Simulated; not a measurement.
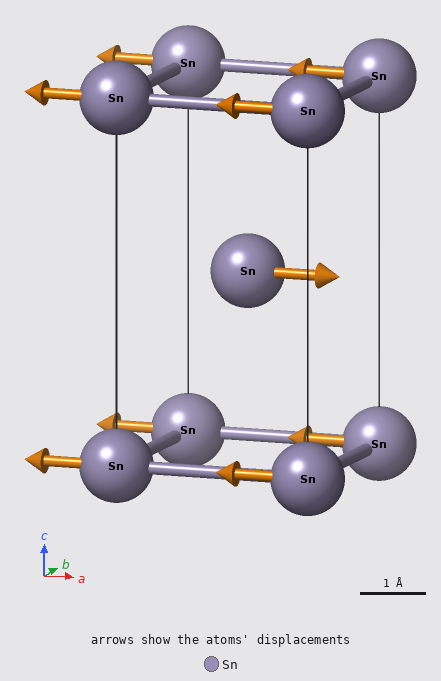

Lattice vibrations of crystalline Sn, at the zone centre of a doubled cell. The levels lie at 45i (×2), 48 cm⁻¹. One mode is drawn. Displacements are drawn as orange arrows; their common scale and sign are arbitrary. The picture is a ball-and-stick view of the conventional cell, seen slightly off an axis. Lengths and directions refer to the drawn axes.

Computed with DFT PBEsol, scalar-relativistic, plane waves, PAW. Settings: plane-wave cutoff 420 eV; k-point mesh 16 × 16 × 8; occupations gaussian; smearing width 0.15 eV; no spin polarisation.

**Which of these frequencies is the drawn mode's?**

The level at 45i cm⁻¹. This is a doubly degenerate mode (one member of the set is drawn), the lowest level (the three translations aside). All motion is along a; atoms of one kind move against one another, with no net shift of their sublattice. It changes sign from one half of the doubled cell to the other: it belongs to the zone boundary, q = (1/2, 1/2, 1/2) in the reciprocal vectors of the undoubled cell. The frequency is imaginary, so the structure is unstable against this distortion. Freezing in the drawn pattern lowers the space group from I4/mmm to Pmmn (No. 59).

Timing: the PBEsol phonon run behind this took 8.5 s of wall time on 2 threads of AMD EPYC 9R45 (Zen 5), with a peak memory of 0.95 GiB. Launch command: `dft run input.yaml --threads 2 --pin off --max-ram 5120MiB --backend cpu --events-out ev --progress --plain --runs-dir out`. The host was shared with other jobs. The program was a development build.
